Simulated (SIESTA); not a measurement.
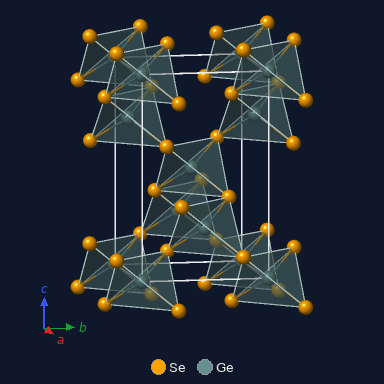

System: GeSe₂, space group I-42d (No. 122). The picture shows the conventional cell.

Structure:
```xyz
6
Lattice="-2.9683 2.9683 4.7857 2.9683 -2.9683 4.7857 2.9683 2.9683 -4.7857" Properties=species:S:1:pos:R:3 pbc="T T T"
Se    1.4842    1.4127   -1.1964
Se    1.4127    4.4525    1.1964
Se    1.5557   -1.4842    5.9821
Se    1.4842    1.5557    3.5892
Ge    0.0000    0.0000    0.0000
Ge    0.0000    2.9683    2.3928
```

Calculation (SIESTA 5.4.2): DFT in numerical atomic orbitals with pseudopotentials, no spin polarisation; energies at scaled volumes of the given cell, shape and fractions fixed, counted from the fit's minimum, third-order Birch-Murnaghan fit. Level: LDA.

```tsv
setting	value
k mesh	4×4×4
occupations	Fermi–Dirac
smearing width	0.05 eV
potentials	PseudoDojo 0.4 standard, converted to PSML, two zetas on semicore shells
program settings	basis DZP, mesh cutoff 800 Ry
```

Predict the energy against volume. The volume takes the values 26.42, 26.99, 27.55, 28.11, 28.67, 29.23, 29.80 Å³/atom.

A third-order Birch–Murnaghan fit gives V0 = 28.10 Å³/atom, B0 = 52.7 GPa and B′ = 4.8. The energy is 18.43 meV/atom at volume 26.42 Å³/atom and 15.12 meV/atom at 29.80 Å³/atom; the lowest computed point is at volume 28.11 Å³/atom (0.01 meV/atom), and no other minimum shows.

```json
{"volume (Å³/atom)": "26.42", "energy (meV/atom)": "18.43"}
{"volume (Å³/atom)": "26.99", "energy (meV/atom)": "7.79"}
{"volume (Å³/atom)": "27.55", "energy (meV/atom)": "1.82"}
{"volume (Å³/atom)": "28.11", "energy (meV/atom)": "0.01"}
{"volume (Å³/atom)": "28.67", "energy (meV/atom)": "1.87"}
{"volume (Å³/atom)": "29.23", "energy (meV/atom)": "7.02"}
{"volume (Å³/atom)": "29.80", "energy (meV/atom)": "15.12"}
```

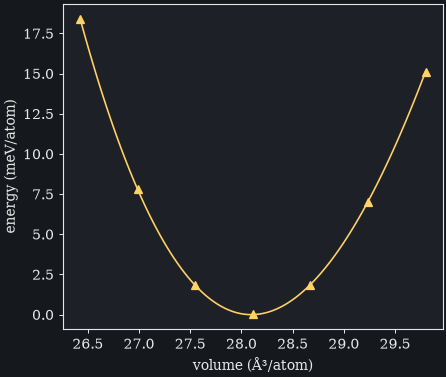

Limits of the calculation: mulliken charges of long orbitals; the atomic fractions, and in a volume scan the shape, are frozen while scaling, which makes layered, chain and framework solids too stiff.

Time and hardware: a run of the LDA equation of state behind this (6 atoms in its input) took 9.9 min of wall time on one thread of Arm Neoverse V1. The host was shared with other jobs, which can slow a run.
